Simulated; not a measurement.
```
CELL_PARAMETERS angstrom
6.33655 0.00000 -4.46314
-6.33655 0.00000 -4.46314
0.00000 6.33655 4.46314
ATOMIC_POSITIONS crystal
Al 0.25240 0.48030 0.25000
Al 0.00000 0.25000 0.75000
Al 0.47808 0.22808 0.25000
Al 0.02192 0.77192 0.25000
Al 0.76970 0.51970 0.77211
Al 0.24760 0.99760 0.72789
Al 0.73030 0.00240 0.25000
Al 0.50000 0.75000 0.75000
Ga 0.00195 0.00000 0.00195
Ga 0.75000 0.74545 0.49545
Ga 0.25000 0.75195 0.00195
Ga 0.75000 0.25455 0.00455
Ga 0.49805 0.00000 0.49805
Ga 0.99545 0.50000 0.49545
Ga 0.50455 0.50000 0.00455
Ga 0.25000 0.24805 0.49805
N 0.00256 0.25134 0.99792
N 0.75343 0.00464 0.50208
N 0.24877 0.99877 0.96139
N 0.76754 0.51754 0.01296
N 0.53738 0.28738 0.53861
N 0.00457 0.75457 0.48704
N 0.50134 0.75256 0.99792
N 0.25464 0.50343 0.50208
N 0.25123 0.71262 0.25000
N 0.99866 0.49657 0.75121
N 0.49543 0.48246 0.25000
N 0.96262 0.00123 0.25000
N 0.74657 0.74866 0.75121
N 0.24536 0.24744 0.74879
N 0.73246 0.24543 0.25000
N 0.49744 0.99536 0.74879
N 0.25000 0.00000 0.25000
```

All numbers below come from DFT PBE, scalar-relativistic, plane waves, PAW.

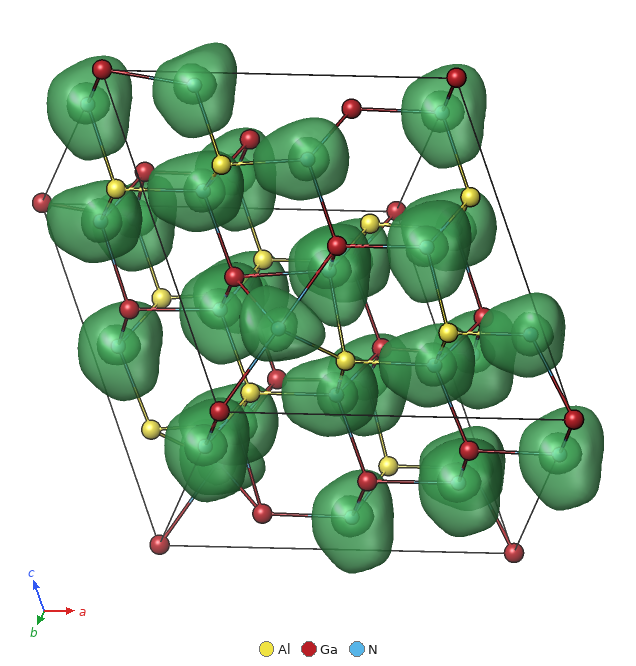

Al$_{8}$Ga$_{8}$N$_{17}$ (cell charge −1, with a compensating background) (cell with a defect). Isosurface of the electron localisation function at 0.7 (green), seen at an oblique angle. Core shells and regions of very low density are left out. Sticks mark near contacts.

In a PAW calculation such maps are meaningful between the atoms, not at the nuclei.

Q: Where are the electrons localised?

A: At this value the surface marks out 17 regions on N in which the atom's valence shell and bonds are merged, counted in one cell of 33 atoms. Regions shared between cells count once.

Values along the shortest contacts:
Al–N (1.80 Å): the ELF peaks at about 0.90 between the atoms. Ga–N (1.96 Å): the ELF peaks at about 0.85 in the valence shell of N, 0.7 Å from its nucleus, and is about 0.45 at the midpoint.

Run time: a run of the PBE relaxation behind this (33 atoms in its input) took 38 s (wall time) on 4 threads of Arm Neoverse V1, with a peak memory of 1 GiB. Launch command: `dft run input.yaml --threads 4 --pin off --max-ram 6144MiB --backend cpu --events-out ev --progress --plain --runs-dir out`. The host was shared with other jobs. The program was a development build.
